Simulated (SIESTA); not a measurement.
## Energy of TiO$_{2}$ along an even scaling of the cell

System: TiO$_{2}$ (12 atoms in the cell).
Method: Kohn-Sham DFT of a periodic cell, PBE, PseudoDojo 0.4 standard, converted to PSML, no spin polarisation (SIESTA 5.4.2).

The 7 runs differ only in the geometry, by an even scaling of the cell at fixed fractional positions. The structure derives from a Materials Project entry.

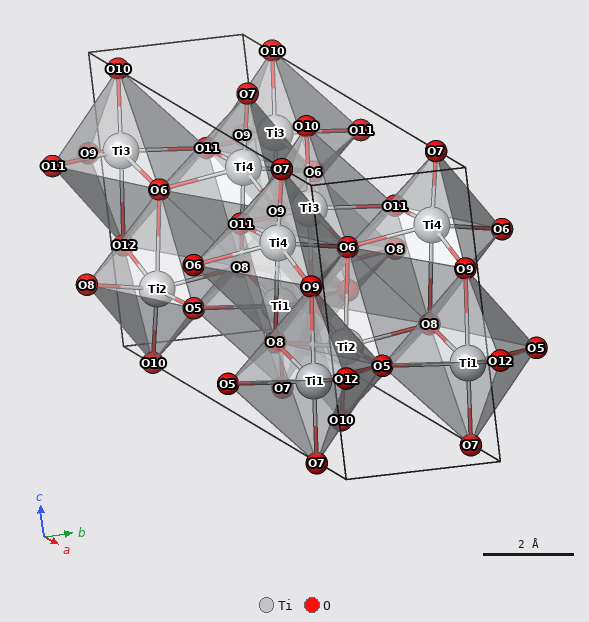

Figure 1. The structure of run 4 (polyhedral view of the cell 2 times as large as that of the calculation, set on its symmetry axes, seen slightly off an axis; polyhedra are completed across the faces of the cell; atoms are numbered from 1 in the order of the input).

**Input of run 4**
```
SystemName                      TiO2
SystemLabel                     TiO2
NumberOfSpecies                 2
NumberOfAtoms                   12
%block ChemicalSpeciesLabel
  1  22 Ti
  2   8 O
%endblock ChemicalSpeciesLabel

LatticeConstant                 1.0 Ang
%block LatticeVectors
     6.1535771931    -1.8834685000     0.0000000000
     6.1535771931     1.8834685000     0.0000000000
    -1.9283261078     0.0000000000     6.3289668713
%endblock LatticeVectors
AtomicCoordinatesFormat         Fractional
%block AtomicCoordinatesAndAtomicSpecies
     0.9000710000     0.9000710000     0.2896020000  1  Ti
     0.1952860000     0.1952860000     0.2837620000  1  Ti
     0.0999290000     0.0999290000     0.7103980000  1  Ti
     0.8047140000     0.8047140000     0.7162380000  1  Ti
     0.3619310000     0.3619310000     0.2933970000  2  O
     0.2634885000     0.2634885000     0.6525000000  2  O
     0.8671885000     0.8671885000     0.9952910000  2  O
     0.7365115000     0.7365115000     0.3475000000  2  O
     0.9416475000     0.9416475000     0.6300210000  2  O
     0.1328115000     0.1328115000     0.0047090000  2  O
     0.6380690000     0.6380690000     0.7066030000  2  O
     0.0583525000     0.0583525000     0.3699790000  2  O
%endblock AtomicCoordinatesAndAtomicSpecies

%block kgrid.MonkhorstPack
    6   0   0  0.0
    0   6   0  0.0
    0   0   3  0.0
%endblock kgrid.MonkhorstPack
XC.Functional                   GGA
XC.Authors                      PBE
PAO.BasisSize                   TZP
PAO.EnergyShift                 0.01 Ry
Mesh.Cutoff                     800 Ry
OccupationFunction              FD
ElectronicTemperature           0.05 eV
MaxSCFIterations                120
SCF.MustConverge                false
SCF.Mixer.Method                Pulay
SCF.Mixer.Weight                0.25
SCF.Mixer.History               8
SCF.DM.Tolerance                5.0e-05
SCF.H.Tolerance                 1.0e-03 eV
WriteForces                     true
Charge.Mulliken                 end
```

Command:
```bash
siesta TiO2.fdf > TiO2.out 2>&1
```

Lattice vectors (Å) and fractional positions of run 4:
```
   6.153577   -1.883468    0.000000
   6.153577    1.883468    0.000000
  -1.928326    0.000000    6.328967
Ti  0.900071  0.900071  0.289602
Ti  0.195286  0.195286  0.283762
Ti  0.099929  0.099929  0.710398
Ti  0.804714  0.804714  0.716238
O   0.361931  0.361931  0.293397
O   0.263489  0.263489  0.652500
O   0.867189  0.867188  0.995291
O   0.736511  0.736511  0.347500
O   0.941648  0.941647  0.630021
O   0.132812  0.132811  0.004709
O   0.638069  0.638069  0.706603
O   0.058353  0.058352  0.369979
```

Run 3 differs from it as follows:
```diff
-     6.1535771931    -1.8834685000     0.0000000000
-     6.1535771931     1.8834685000     0.0000000000
-    -1.9283261078     0.0000000000     6.3289668713
+     6.1122767729    -1.8708273909     0.0000000000
+     6.1122767729     1.8708273909     0.0000000000
+    -1.9153839319     0.0000000000     6.2864893037
```

**Results, with one run withheld**

| run | volume per atom (Å³) | free energy per atom, from the lowest run given (meV) | pressure (GPa) | gap on the mesh (eV) |
| --- | --- | --- | --- | --- |
| 1 | 11.492 | 14.16 | 10.31 | 2.81 |
| 2 | 11.737 | 2.39 | 5.22 | 2.73 |
| 3 | 11.981 | ? | ? | ? |
| 4 | 12.226 | 0.00 | −3.39 | 2.59 |
| 5 | 12.470 | 8.03 | −7.06 | 2.53 |
| 6 | 12.715 | 21.37 | −10.36 | 2.46 |
| 7 | 12.959 | 39.49 | −13.32 | 2.40 |

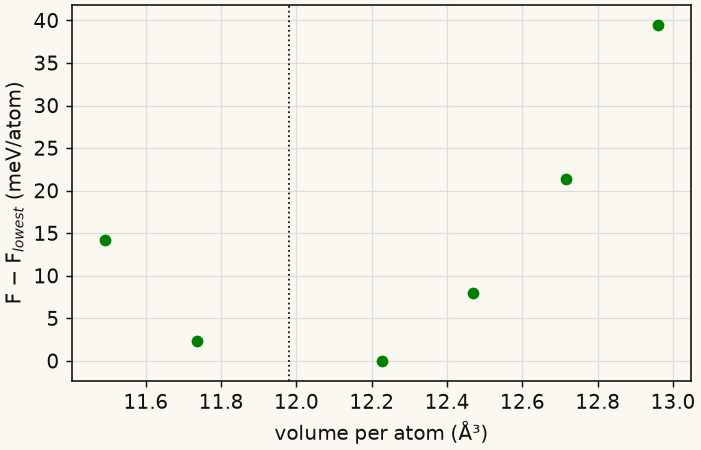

Figure 2. Free energy per atom of the runs given; the dotted line marks run 3.

Fit the runs given and predict run 3.

A cubic polynomial in V^(−2/3) (the Birch–Murnaghan form), fitted to the 6 runs given, misses them by at most 0.02 meV per atom. With x = V^(−2/3) − 0.18820 Å⁻², it reads F = 0.50973 − 2272.5 x + 4.8167e+05 x² + 1.5155e+05 x³ (meV per atom). At run 3 it gives −2.08 meV per atom, and the run itself gives −2.07. The slope of the fit gives a pressure −dF/dV of 0.71 GPa there, and the run prints 0.71 GPa. The fit has its minimum at 12.022 Å³ per atom, where V d²F/dV² gives 208 GPa. Cell shape and fractional positions are held, so this is the stiffness under even scaling; the relaxed bulk modulus wasn't computed. The gap on the mesh goes, without turning, from 2.81 eV in run 1 to 2.40 eV in run 7; run 3 has 2.66 eV. These are gaps of this functional on this mesh, which can miss the band edges; they aren't the measured gap.

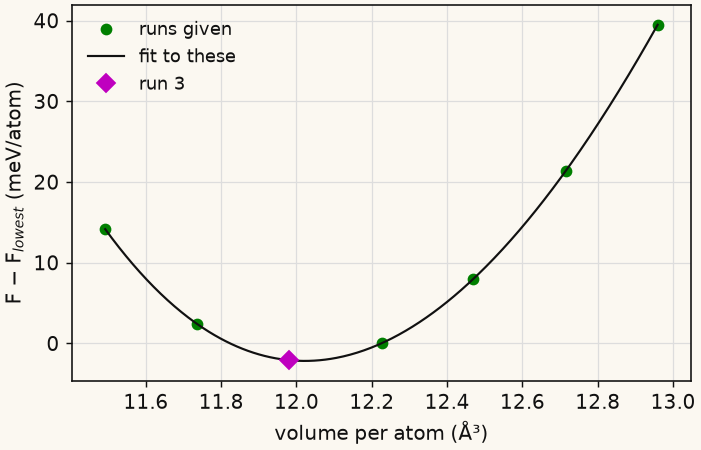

Figure 3. The fit and the withheld run.

**Some lines of the output (run 3)**
```
[...]
outcell: Cell volume (Ang**3)        :    143.7722
stepf: Fermi-Dirac step function
siesta: Etot    =    -10035.337445
siesta: FreeEng =    -10035.337445
        iscf     Eharris(eV)        E_KS(eV)     FreeEng(eV)     dDmax    Ef(eV) dHmax(eV)
siesta: E_KS(eV) =           -10074.9039
siesta: E_KS - E_eggbox =    -10074.9039
siesta: Etot    =    -10074.903950
siesta: FreeEng =    -10074.903950
siesta:         Fermi =      -6.043209
siesta: Cell volume =        143.772197 Ang**3
    Orbital volume contribution        =           6.821420 eV
```

Notes: With a small basis of atomic orbitals these values can differ much from converged plane-wave results.

Time and hardware: 7 timed runs behind this (PBE single point; inputs of 12 atoms) needed 4 to 4.7 min of wall time each (median 4.4 min), on one thread of Arm Neoverse V2. Launch command of the longest: `siesta < TiO2.fdf > TiO2.out 2>&1`. The hosts were shared with other jobs, which can slow a run.
